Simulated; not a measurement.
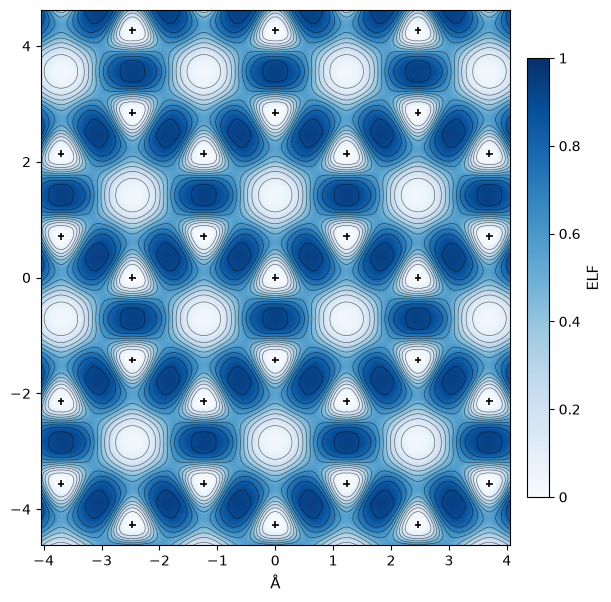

The electron localisation function on a plane through atoms (crosses mark nuclei in the plane).

These are results of an electronic-structure code, DFT PBE, scalar-relativistic, plane waves, PAW, not measurements.

Candidates:
A. Ge, a = 4.06 Å, b = 7.03 Å, c = 6.69 Å, α = 90.00°, β = 90.00°, γ = 90.00°. Space group Cmc2₁; a point of a scan over the structure, not its minimum; a cell that goes back to a database of computed crystals (as listed there, or changed since), not necessarily the ambient phase; not relaxed (largest force 0.3 eV/Å); PAW files of the earlier set (soft_1).
B. C, a = 2.47 Å, b = 4.27 Å, c = 8.71 Å, α = 90.00°, β = 90.00°, γ = 90.00°. Space group Cmme; a point of a scan over the structure, not its minimum; a cell that goes back to a database of computed crystals (as listed there, or changed since), not necessarily the ambient phase; PAW files of the earlier set (soft_1).

Which system is this?

Candidate B: C on the (001) plane of the conventional cell, which holds C. C–C (1.42 Å): the ELF peaks at about 0.95 between the atoms, as expected for a covalent bond.

Of two timed runs behind this (PBE single point; inputs of 4 to 8 atoms), the shorter took 8.3 s of wall time and the longer 57 s, on 4 threads of Intel Xeon Platinum 8259CL (Skylake/Cascade Lake). The hosts were shared with other jobs. The program was a development build.
